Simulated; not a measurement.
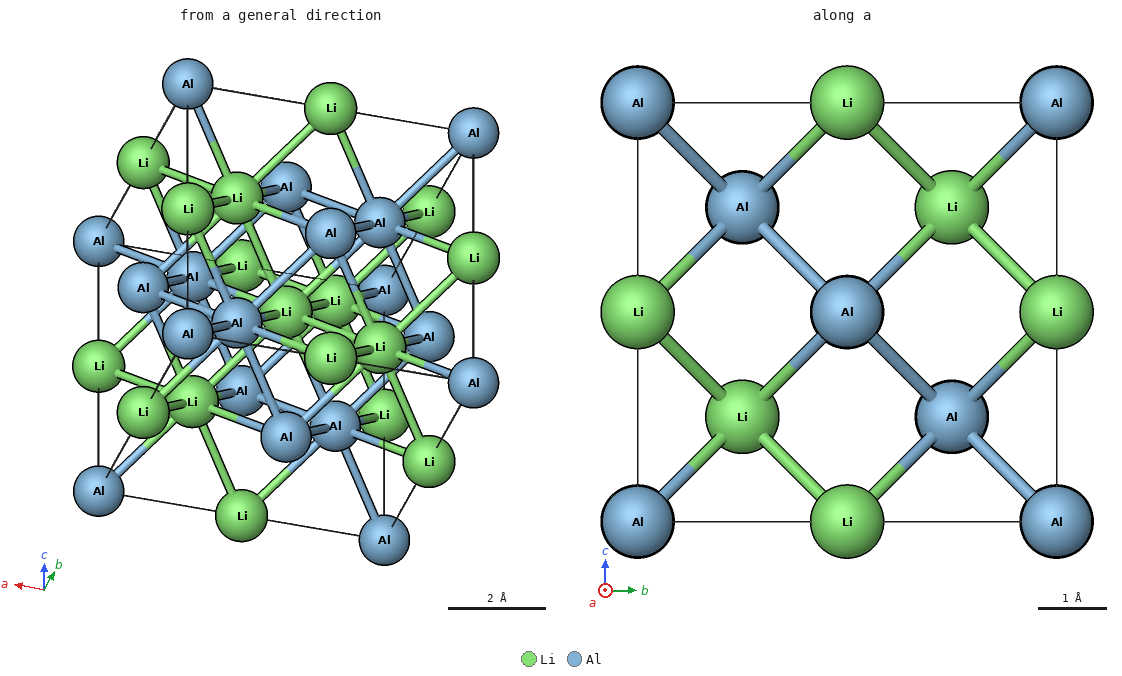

The crystal in a ball-and-stick representation, seen from a general direction and along the a axis. Thin lines show the conventional unit cell, with boundary atoms drawn in all their periodic places.

Lattice: a = 6.201 Å, b = 6.201 Å, c = 6.201 Å, α = 90.00°, β = 90.00°, γ = 90.00°.

Sticks mark Al–Al up to 2.95 Å, Al–Li up to 3.01 Å, Li–Li up to 3.01 Å (cut-off distances).

**Formula?**

LiAl. The cell holds 8 Li, 8 Al, counting shared atoms by their share.

**Give the crystal system and centring.**

Face-centred cubic.

**Give the space group.**

Fd-3m (No. 227), with Li on 8b and Al on 8a.

**What is Li bonded to?**

Four Li and four Al in a cubic arrangement (about 2.7 Å to Li, 2.7 Å to Al).

Its origin is a structure listed in the Materials Project. The cell was then strained or its atoms displaced on purpose. It went into a calculation with the program.

Time and hardware: the r2SCAN single point behind this (4 atoms in its input) took 5.6 s on one thread (processor not recorded). The program was a development build.
